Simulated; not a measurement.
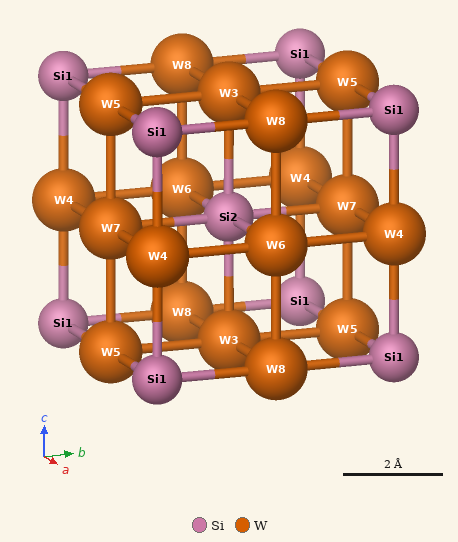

*The structure (ball-and-stick view of the cell of the calculation, seen slightly off an axis; atoms are numbered from 1 in the order of the input). An atom can appear more than once, as a periodic image.*

Near neighbours in the periodic cell (some may lie outside the picture): Si has 6 W at 2.55 to 2.61 Å; W has 2 Si at 2.55 to 2.61 Å and 4 W at 2.58 Å.

Run report: W3Si, single-point calculation

The run: single-point calculation of W3Si (8 atoms in the cell). Method and program: DFT PBEsol, scalar-relativistic, plane waves, PAW, no spin polarisation.

The structure derives from a Materials Project entry. It belongs to a series of runs on one base structure; here: mode 22 (268.8 1/cm) frozen in, largest displacement +0.025 A. Figures and captions count atoms from 1; the log counts them from 0 in places.

Input:
```yaml
crystal:
  lattice:
    - [0.0, -5.1543905733, 0.0]
    - [-5.1543905733, 0.0, 0.0]
    - [0.0, 0.0, -5.1543905733]
  atoms:
    - { symbol: Si, position: [-0.0048502339, 0.0, 0.0] }
    - { symbol: Si, position: [0.4951497661, 0.5, 0.5] }
    - { symbol: W, position: [0.4999289762, 0.5, 0.0] }
    - { symbol: W, position: [0.9999289762, 1.0, 0.5] }
    - { symbol: W, position: [0.5008830116, 0.0, 0.0] }
    - { symbol: W, position: [0.0008830116, 0.5, 0.5] }
    - { symbol: W, position: [0.4999289762, 0.0, 0.5] }
    - { symbol: W, position: [-7.10238e-05, 0.5, 0.0] }
basis:
  ecutwfc: 420
kpoints:
  mp_grid: { grid: [10, 10, 10] }
hamiltonian:
  xc: pbesol
scf:
  occupations: { method: gaussian, width: 0.15 }
output:
  forces: true
  stress: true
  eigenvalues: true
  write_density: true
  write_potential: true
  elf: true
  volumetric_format: npy
```

Machine: 2 threads of Intel Xeon @ 2.50GHz (Skylake/Cascade Lake), 189 GiB of memory available, shared host.

Launched with:
```bash
dft run input.yaml --threads 2 --pin off --max-ram 5120MiB --backend cpu --events-out ev --progress --plain --runs-dir out
```

Output:
```
Engine: dft, x86_64-unknown-linux-gnu
Pseudopotentials: kind: paw
Pseudopotential: Si, paw, valence charge 4, recommended cutoff 420 eV (normal), Si.paw
Pseudopotential: W, paw, valence charge 14, recommended cutoff 420 eV (normal), W.paw
Functional definition: PBEsol
  exchange = pbesol_x
  correlation = pbesol_c
Crystal: 8 atoms, lattice volume = 136.941 Å³
Basis set: ecut = 420 eV, 2721 PW (Γ), exchange–correlation on 72×72×72 points (8 copies of the dense FFT grid, shifted against one another)
Bands: 56, of which v1, the nominal top of the filled ones, is band 46 counted from 1 (45 counted from 0)
Symmetry: 16 space group operations
Space group: I4mm (ITA 107), of the structure as read, at distance tolerance 5.2e-5 Å
k-points: 126 of 1000 (time reversal used)
Non-local potential: Si, projectors of the file, l = 0: 2, l = 1: 2, l = 2: 2
Non-local potential: W, projectors of the file, l = 0: 3, l = 1: 2, l = 2: 2, l = 3: 1
PAW form: soft (Blöchl's): semilocal exchange-correlation on the pseudo side does not see the compensation charge
PAW frozen core: Si, regenerated for the run's functional, and the local potential with it (the file was generated under x = pbe(κ = 0.804, μ = 0.2195149727645171), c = pbe(β = 0.06672455060314922))
PAW frozen core: W, regenerated for the run's functional, and the local potential with it (the file was generated under x = pbe(κ = 0.804, μ = 0.2195149727645171), c = pbe(β = 0.06672455060314922))
PAW one-centre angular grid: Si, 110 points (default); XC on 64 Gauss nodes
PAW one-centre angular grid: W, 590 points (default); XC on 64 Gauss nodes
Initial density: superposition of atomic densities (neutral atoms: chi_scale 0, normalization atom), corrected by the library's trained network
Initial wavefunctions: pseudopotential atomic-orbital guess
Functional: x = pbesol(κ = 0.804, μ = 0.12345679012345678), c = pbesol(β = 0.046)
SCF iter   1: F=—  HF=-62771.501084 eV  |F-HF|=—  |Δ(HF+E_count)|=         —  Δρ=5.52e-3  dr2=2.53e-2  ethr=1.77e-3  ⟨swp⟩=5.3  Hψ=26764  notcnv=0
preconditioner: auto → Kerker (q_TF=auto, 2.553 Å⁻¹)  [metal: Δε(μ)=0.006 eV  Ē_g=4.737 eV  σ=0.150 eV  W_gap=0.02  n_scr=32 (ndim 8)  ℏωp=21.0 eV  f_vac=0.000  D(μ)=9.36/eV (n_scr^D=92)]
SCF iter   2: F=—  HF=-62771.496353 eV  |F-HF|=—  |Δ(HF+E_count)|=   4.73e-3  Δρ=3.02e-3  dr2=7.47e-3  ethr=2.75e-5  ⟨swp⟩=1.9  Hψ=12249  notcnv=0  defer=1
SCF iter   3: F=—  HF=-62771.495172 eV  |F-HF|=—  |Δ(HF+E_count)|=   1.18e-3  Δρ=2.03e-4  dr2=2.99e-5  ethr=8.12e-6  ⟨swp⟩=2.0  Hψ=9421  notcnv=0  defer=1
SCF iter   4: F=—  HF=-62771.495015 eV  |F-HF|=—  |Δ(HF+E_count)|=   1.57e-4  Δρ=4.71e-5  dr2=1.49e-6  ethr=3.25e-8  ⟨swp⟩=2.0  Hψ=12712  notcnv=0  defer=1
iter 5 did not close the SCF: its close was put off for the readings that it lacked (scf_convergence_deferred on its scf_iter line)
SCF iter   5: F=-62771.495015 eV  HF=-62771.495015 eV  |F-HF|=2.17e-9  |Δ(HF+E_count)|=   2.21e-7  Δρ=6.78e-6  dr2=3.43e-8  ethr=1.62e-9  ⟨swp⟩=2.1  Hψ=9058  notcnv=0  defer=1
SCF iter   6: F=-62771.495015 eV  HF=-62771.495015 eV  |F-HF|=2.84e-10  |Δ(HF+E_count)|=   7.56e-9  Δρ=8.65e-7  dr2=7.77e-10  ethr=3.72e-11  ⟨swp⟩=10.0  Hψ=43740  notcnv=0
SCF 1 converged in 6 iterations: F = -62771.495015 eV  dr2 = 7.77e-10
  greatest PAW one-centre occupation: 1.000 electrons in one spin orbital (limit 2), on the W atom at site 5 (counted from 0), in its partial waves of l = 0
```

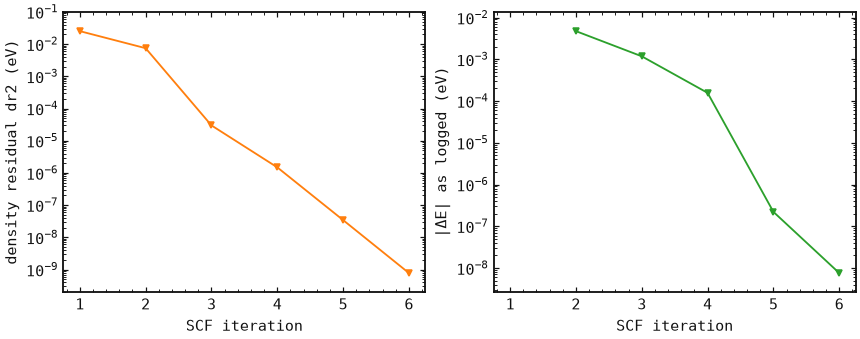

*Convergence of the self-consistent field: density residual dr2 and size of the energy change against the SCF iteration.*

The residual falls at every step.

```
SCF converged after 6 iterations
Free energy (F): -62771.495015 eV
Harris-Foulkes:  -62771.495015 eV  (|F-HF|=2.84e-10)
Internal energy: -62771.389757 eV  (E = F + TS)
E sigma→0 (E₀):  -62771.442386 eV
Entropy (-TS):   -0.105258 eV (-13.157 meV/atom)
Fermi energy:    17.222922 eV
--- Per-component energies (eV) ---
  E_band       = -817.776930
  E_kinetic    = 2780.828749
  E_local      = -5246.832814  (includes V_loc(G=0)·N_el)
  E_nonlocal   = 86.580637
  E_hartree    = 1925.267458
  E_xc         = -1694.889120
  E_vxc        = -1518.310320  (∫ρ·V_xc dr)
  E_paw        = -51617.319098  (= ΣΔE_a)
  E_vpaw       = -770.579391  (= ΣTr[D̂ρ^β])
  E_aug_tail   = -0.000371  (compensation charges beyond the density's cutoff)
  E_ewald      = -9006.419073
  E_core_change = 1.393874  (= ΣΔE_core)
  E_smearing   = -0.105258  (= −TS)
  E_closure    = -0.000000  (closes the sum)
  Σ components = -62771.495015   (vs F -62771.495015, Δ=0.00e0)
--- Forces (eV/Å), atoms counted from 1 ---
  atom   1  Si     0.00000000    -0.18733320    -0.00000000
  atom   2  Si     0.00000000    -0.18733320    -0.00000000
  atom   3  W     -0.00000000    -0.01784219    -0.00000000
  atom   4  W     -0.00000000    -0.01784219     0.00000000
  atom   5  W     -0.00000000     0.22301794     0.00000000
  atom   6  W     -0.00000000     0.22301794     0.00000000
  atom   7  W      0.00000000    -0.01784219     0.00000000
  atom   8  W      0.00000000    -0.01784219     0.00000000
  max |Σ_I F_I| component: 7.46e-7 eV/Å
--- Stress (GPa, compression-positive) ---
        0.213074       0.000000       0.000000
        0.000000       0.324108       0.000000
        0.000000      -0.000000       0.213074
  P = ⅓ Tr σ = 0.2501 GPa (2.501 kbar)
--- Band table (eV; the first three rows and the last of 126) ---
  k-point 0: bands = ["-56.6375", "-56.5734", "-56.5726", "-56.4502", "-56.4494", "-56.3908", "-21.5572", "-21.5569", "-21.5569", "-21.5128", "-21.5125", "-21.5125", "-20.8946", "-20.8946", "-20.8937", "-20.8533", "-20.8533", "-20.8524", "-20.0321", "-20.0317", "-20.0317", "-20.0259", "-20.0256", "-20.0256", "6.6777", "8.2389", "12.3486", "12.3486", "12.3498", "12.4973", "12.4974", "12.6013", "13.3155", "13.3157", "13.7673", "14.0508", "14.0508", "14.0554", "14.4476", "14.4507", "14.4507", "16.9100", "16.9204", "16.9204", "17.2355", "17.2373", "17.6795", "17.6899", "18.3820", "18.3820", "18.3821", "19.2240", "19.2240", "19.2240", "20.8999", "20.8999"]
  k-point 1: bands = ["-56.6354", "-56.5743", "-56.5698", "-56.4527", "-56.4490", "-56.3928", "-21.5554", "-21.5551", "-21.5245", "-21.5131", "-21.5128", "-21.4790", "-20.8957", "-20.8942", "-20.8933", "-20.8549", "-20.8540", "-20.8522", "-20.0712", "-20.0643", "-20.0322", "-20.0319", "-20.0263", "-20.0259", "6.7451", "8.2683", "12.3662", "12.3794", "12.3859", "12.3900", "12.6160", "12.6163", "13.3214", "13.4061", "13.8167", "13.9362", "13.9408", "14.0060", "14.3220", "14.5995", "14.5998", "16.1932", "16.9035", "16.9119", "17.2310", "17.5203", "17.6585", "18.4006", "18.4229", "18.4229", "18.4764", "19.1873", "19.1877", "19.2013", "20.7558", "20.7563"]
  k-point 2: bands = ["-56.6296", "-56.5776", "-56.5611", "-56.4615", "-56.4461", "-56.3983", "-21.5505", "-21.5502", "-21.5143", "-21.5140", "-21.4305", "-21.3812", "-20.8993", "-20.8930", "-20.8920", "-20.8593", "-20.8584", "-20.8484", "-20.1846", "-20.1753", "-20.0325", "-20.0321", "-20.0274", "-20.0271", "6.9408", "8.3348", "12.0360", "12.4762", "12.4918", "12.4997", "12.5988", "12.9081", "13.3369", "13.6556", "13.7394", "13.7454", "13.8557", "14.0213", "14.1075", "14.9151", "14.9154", "15.4281", "16.8875", "16.8955", "17.2214", "17.5798", "18.0844", "18.4553", "18.5009", "18.5027", "18.9738", "18.9743", "19.1359", "19.4876", "20.4454", "20.4459"]
  k-point 125: bands = ["-56.5132", "-56.5132", "-56.5132", "-56.5132", "-56.5121", "-56.5121", "-20.9486", "-20.9486", "-20.8592", "-20.8592", "-20.8586", "-20.8586", "-20.8277", "-20.8277", "-20.8275", "-20.8275", "-20.8275", "-20.8275", "-20.7886", "-20.7886", "-20.7881", "-20.7881", "-20.7881", "-20.7881", "9.5563", "9.5563", "11.8217", "11.8217", "11.8217", "11.8217", "11.8237", "11.8237", "15.8678", "15.8678", "15.8691", "15.8691", "15.8691", "15.8691", "16.2709", "16.2709", "16.2713", "16.2713", "16.2713", "16.2713", "16.3316", "16.3316", "17.1133", "17.1133", "17.1135", "17.1135", "18.2343", "18.2343", "18.2343", "18.2343", "18.2345", "18.2345"]
```

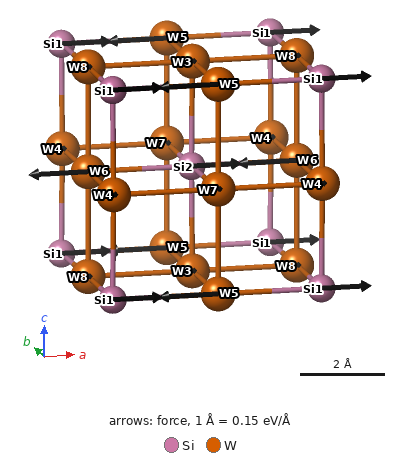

*Forces on the atoms as black arrows (ball-and-stick view of the cell of the calculation, seen slightly off an axis; atoms are numbered from 1 in the order of the input).*

The largest act on W5, W6 (0.22 eV/Å); Si1, Si2 (0.19 eV/Å). The geometry is not a stationary point of this energy.

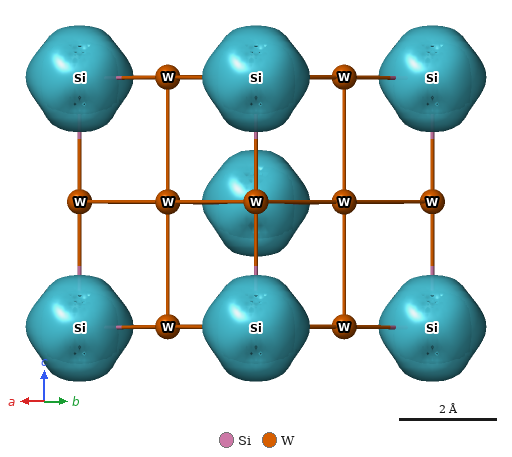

*Isosurface of the electron localisation function at 0.65 (cyan), seen along [110]. Only the valence region is drawn (cores and ρ < 0.01 e/Å³ removed). Sticks mark near contacts. The outline is the cell set on symmetry axes.*

Values along some short contacts: Si–W (2.55 Å): the ELF is about 0.50 at the midpoint. W–W (2.58 Å): the ELF is about 0.40 at the midpoint; no localised pair between them. In a PAW calculation such maps are meaningful between the atoms, not at the nuclei.

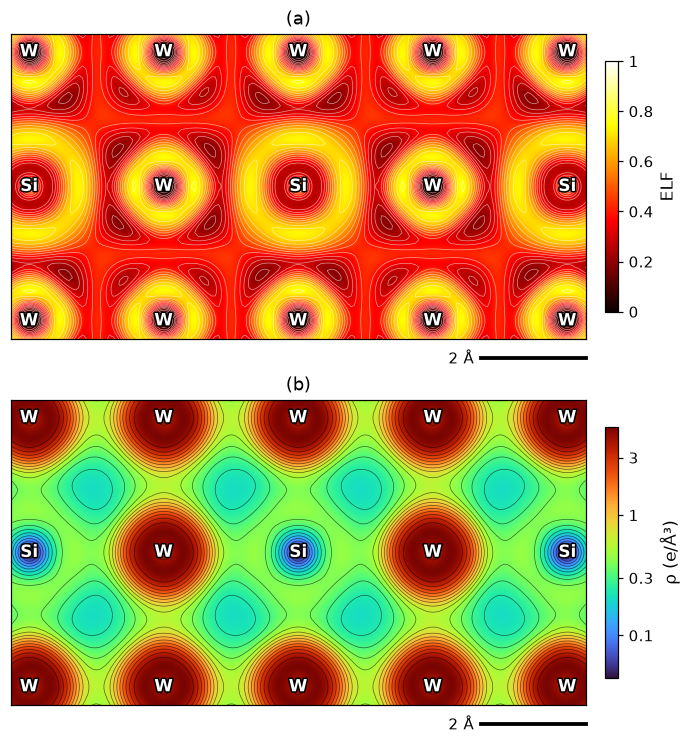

*(a) ELF; (b) valence electron density on the (001) plane of the conventional cell.*

The section cuts through Si and W sites. Si–W (2.58 Å): the density is about 0.42 e/Å³ at the midpoint; the ELF is about 0.45 at the midpoint. W–W (2.58 Å): ρ at the midpoint is about 0.57 e/Å³; the ELF is about 0.40 at the midpoint; no localised pair between them. Si–W (2.58 Å): ρ is about 0.42 e/Å³ halfway; the ELF is about 0.45 at the midpoint. Away from the nuclei the density in this plane falls to 0.2 e/Å³ at its lowest. The strong features right at W lie inside the PAW spheres (semicore, d or f shells) and say nothing about bonding.

Summary:

| quantity | value |
| --- | --- |
| outcome | converged |
| space group (tolerance 0.01 Å) | I4mm (107) |
| electrons treated | 92 |
| free energy | −62771.4950 eV |
| Fermi energy | 17.223 eV |
| gap on the k-point mesh | none (metallic) |
| pressure | 0.25 GPa |
| largest force (length of the vector) | 0.223 eV/Å |
| wall time | 86 s (CPU time 2.8 min) |
| peak memory | 0.87 GiB |

Spin–orbit coupling is left out, which matters for W.
